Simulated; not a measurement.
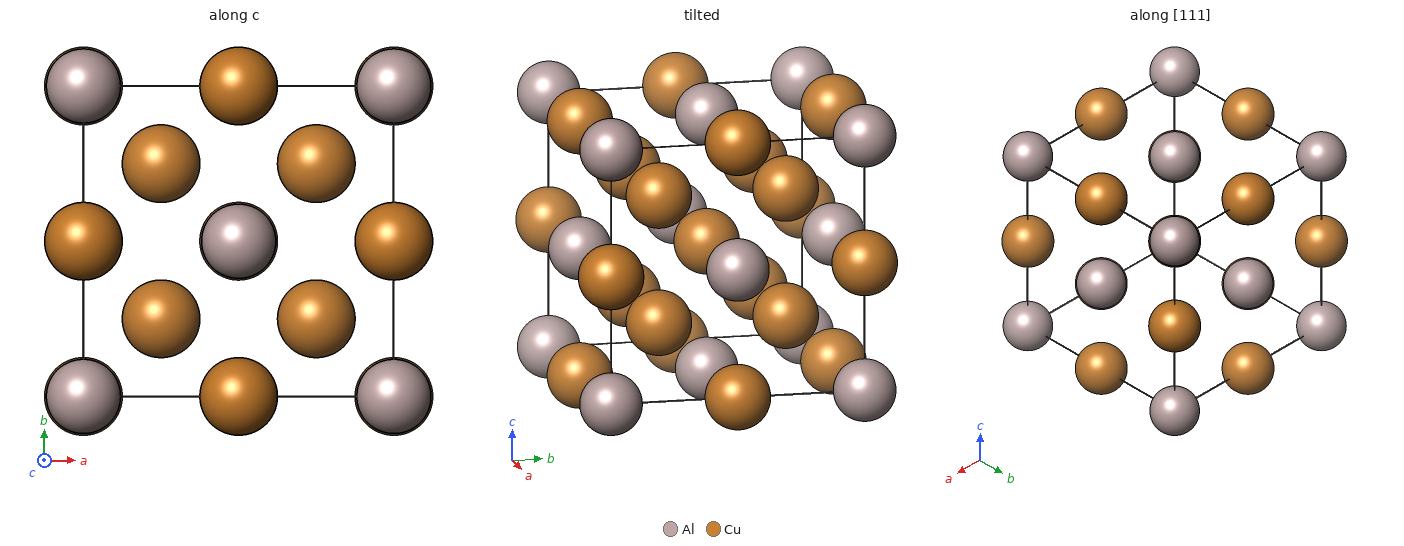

Spheres-only representation of a periodic structure, projected along the c axis, slightly off an axis and along [111]. The box is the conventional unit cell; atoms on or close to its faces, edges and corners are drawn wherever they repeat.

What can be read from this drawing?

The formula is AlCu3. The symmetry is that of Fm-3m (No. 225), on a face-centred cubic lattice. This arrangement goes by the name D0₃ (BiF₃ or Fe₃Al type). In the cell are 4 Al, 12 Cu, which makes 4 formula units. The coordination shell of Al holds eight Cu in a cubic arrangement. Cu takes two kinds of site: 4b with eight Cu in a cubic arrangement; 8c with four Al and four Cu in a cubic arrangement.

The model was built from a structure listed in the Materials Project. The picture shows the end point of a geometry optimisation with DFT PBE, scalar-relativistic, plane waves, PAW.

Run time: a run of the PBE cell relaxation behind this (4 atoms in its input) took 19 s on one thread of Intel Xeon 6975P-C (Granite Rapids), with a peak memory of 0.44 GiB. The host was shared, so the time is rough. The program was a development build.
